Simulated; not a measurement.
Cell and atoms:

```xyz
15
Lattice="4.2462 0.0000 0.0000 -2.1231 3.6774 0.0000 0.0000 0.0000 13.3292" Properties=species:S:1:pos:R:3 pbc="T T T"
Li    2.1231    1.2258    9.8206
Li    2.1231    1.2258   12.3947
Li    0.0000    0.0000    0.0000
Ga    0.0000    0.0000   10.6413
Ga    0.0000    2.4516   11.5741
Li    0.0000    2.4516    0.9345
Li    0.0000    2.4516    3.5086
Li    2.1231    1.2258    4.4431
Ga    2.1231    1.2258    1.7551
Ga    0.0000    0.0000    2.6879
Li    0.0000    0.0000    5.3776
Li    0.0000    0.0000    7.9516
Li    0.0000    2.4516    8.8861
Ga    0.0000    2.4516    6.1982
Ga    2.1231    1.2258    7.1310
```

Before looking at a picture, describe the arrangement of atoms.

The structure is one of Li3Ga2. Its lattice is rhombohedral (trigonal R), its space group R-3m (No. 166). It has 15 atoms to the cell (9 Li, 6 Ga). Around each Ga lie five Li and three Ga in a cubic arrangement (2.59 to 2.69 Å to Li, 2.62 Å to Ga). Li takes two kinds of site: 6c with four Li and four Ga in a cubic arrangement (2.57 to 2.62 Å to Li, 2.59 to 2.69 Å to Ga); 3a with six Li and two Ga in a cubic arrangement (2.62 Å to Li, 2.69 Å to Ga). The bonds build a three-dimensional framework.

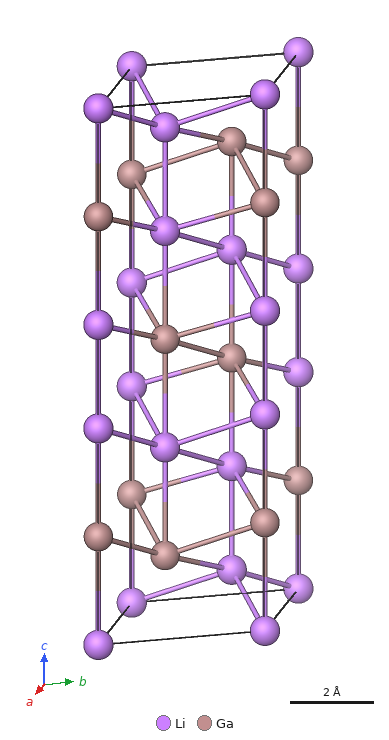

This ball-and-stick model is shown slightly off an axis. One conventional unit cell is framed, with atoms on its boundary repeated. Colours: lithium purple, gallium pink.

The model was built from a structure based on an entry of the Crystallography Open Database. It was relaxed at fixed volume with the program, DFT PBE, scalar-relativistic, plane waves, PAW.

At this level of theory the cell isn't at rest (compressed, at 4 GPa), so its distances can differ from those at equilibrium, the more so the softer the solid.

Timing: the PBE fixed-volume relaxation behind this (5 atoms in its input) took 43 s of wall time on one thread of Arm Neoverse V2. The command was `dft run input.yaml --threads 1 --pin off --max-ram 2560MiB --backend cpu --events-out ev --progress --plain --runs-dir out`. The host was shared, and the program was a development build.
